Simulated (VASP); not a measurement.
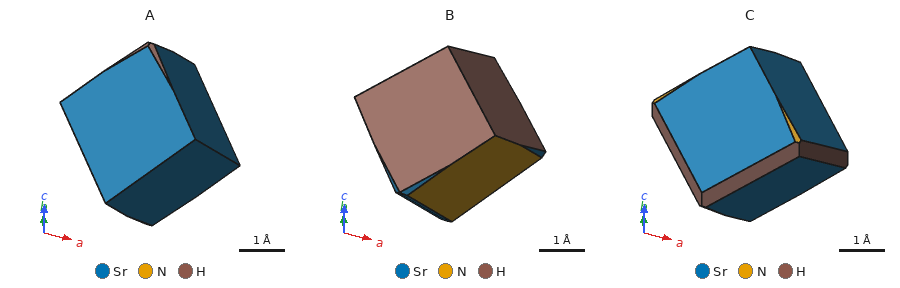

Computed Voronoi cells of the 3 sites of this structure, drawn to one scale and in one orientation; each face has the colour of the neighbour behind it.

Sr2HN, space group R-3m:H (No. 166), a = 3.813 Å, b = 3.813 Å, c = 18.907 Å, α = 90.00°, β = 90.00°, γ = 120.00°

| site | Wyckoff | x | y | z |
| --- | --- | --- | --- | --- |
| Sr | 6c | 0.3333 | 0.6667 | 0.9054 |
| N | 3b | 0.6667 | 0.3333 | 0.8333 |
| H | 3a | 0.0000 | 0.0000 | 0.0000 |

Origin: a cell listed in the Materials Project, as set up for an electronic-structure calculation.

Q: Which cell belongs to which site?

A: A is N (6 faces above 1 % of the solid angle, 17.5 Å³, mostly facing Sr); B is Sr (9 faces above 1 % of the solid angle, 19.7 Å³, facing N 50 %, H 44 %, Sr 6 %); C is H (12 faces above 1 % of the solid angle, 22.5 Å³, mostly facing Sr).

The PBE single point behind this (4 atoms in its input) took 4.9 min of wall time on one MPI rank of Intel Xeon Platinum 8488C (Sapphire Rapids). Launch command: `mpirun -np 1 vasp_std > vasp.out`. The host was shared with other jobs, which can slow a run.
